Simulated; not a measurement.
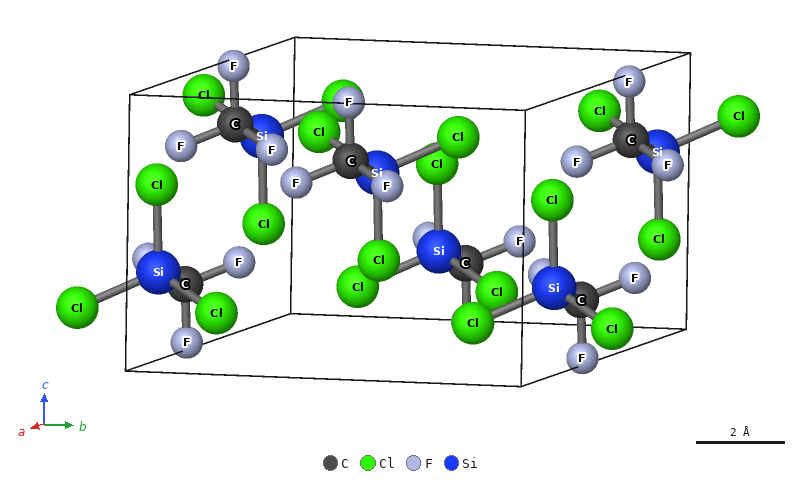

The crystal in a ball-and-stick representation, seen slightly off an axis. One conventional unit cell is outlined, and atoms on its boundary appear in each equivalent place. Finite groups of bonded atoms are drawn whole.

Edges and angles: a = 11.794 Å, b = 9.504 Å, c = 6.307 Å, α = 90.00°, β = 92.72°, γ = 90.00°.

The composition is SiCCl₃F₃.

**State the lattice type.**

Base-centred monoclinic.

**Which atoms are bonded to Si?**

Three Cl and one C in a tetrahedral arrangement (about 2.0 Å to Cl, 2.0 Å to C).

**What is the coordination of C?**

Three F and one Si in a distorted tetrahedral arrangement (about 1.3 Å to F, 2.0 Å to Si).

**Does the bonding give isolated units, chains, sheets or a framework?**

The bonds build separate SiCCl3F3 groups.

About the cell: it is a structure as deposited in the Crystallography Open Database, scaled to 103.9 % of the listed volume, and it is unrelaxed. It was run through an electronic-structure code as a DFT input.

At this level of theory the cell isn't at rest (force components up to 1.0 eV/Å), so its distances can differ from those at equilibrium, the more so the softer the solid.

The run behind this (16 atoms in its input) took 2.2 min (wall time) on one thread (processor not recorded). The program was a development build.
